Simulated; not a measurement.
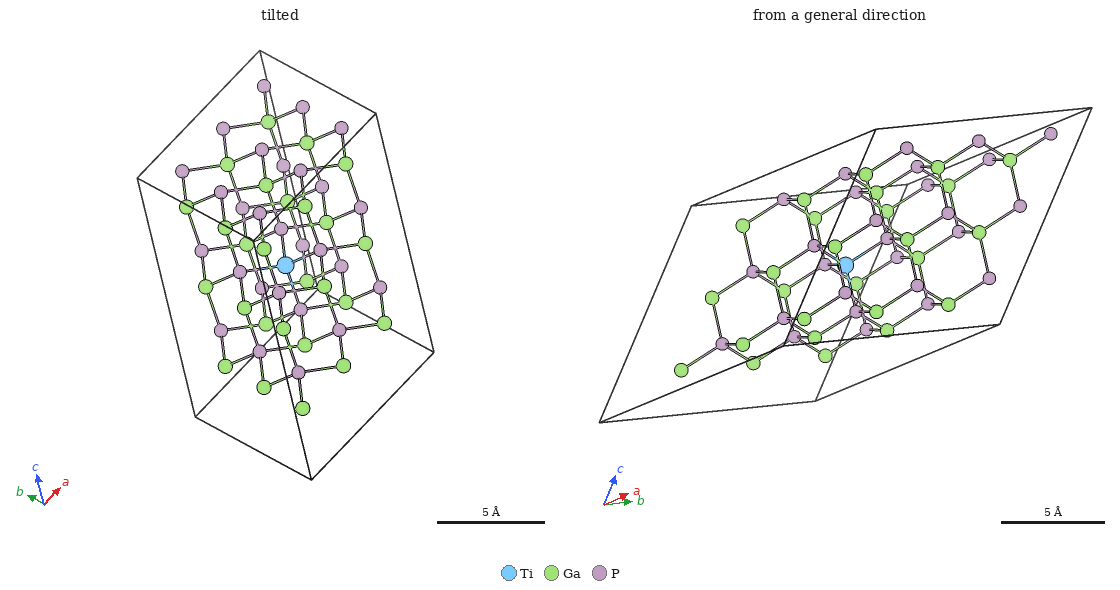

The figure gives a ball-and-stick picture of the atoms, viewed slightly off an axis and from a general direction. One supercell is framed, with atoms on its boundary repeated. The host is GaP, in a cell of 54 sites, and the cell is neutral.

Q: What imperfection does the supercell contain?

A: Titanium on a gallium site (a substitutional impurity). It is bonded to four P in a tetrahedral arrangement at about 2.4 Å.

All computed values are from DFT PBE, scalar-relativistic, plane waves, PAW. Settings: 420 eV cutoff, 2×2×2 k-mesh, Gaussian smearing of 0.01 eV, collinear spins.

Q: Does the defect leave unpaired spin?

A: Yes, a net moment of 1.0 μB per cell in this solution.

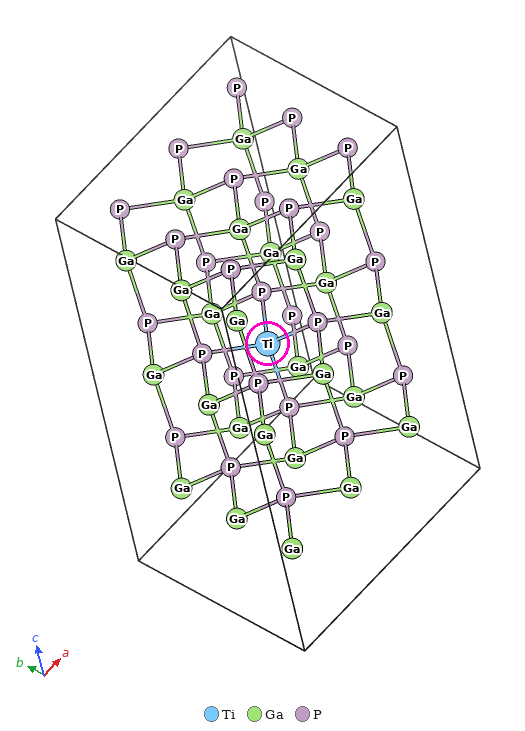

The same cell with a ring at the defect's site.

The atoms were relaxed in the host's cell with the program, DFT PBE, scalar-relativistic, plane waves, PAW.

Timing: the PBE relaxation behind this (54 atoms in its input) took 3.3 min of wall time on 8 threads of AMD EPYC 9R45 (Zen 5), with a peak memory of 13 GiB. The machine was shared with other jobs. The program was a development build.
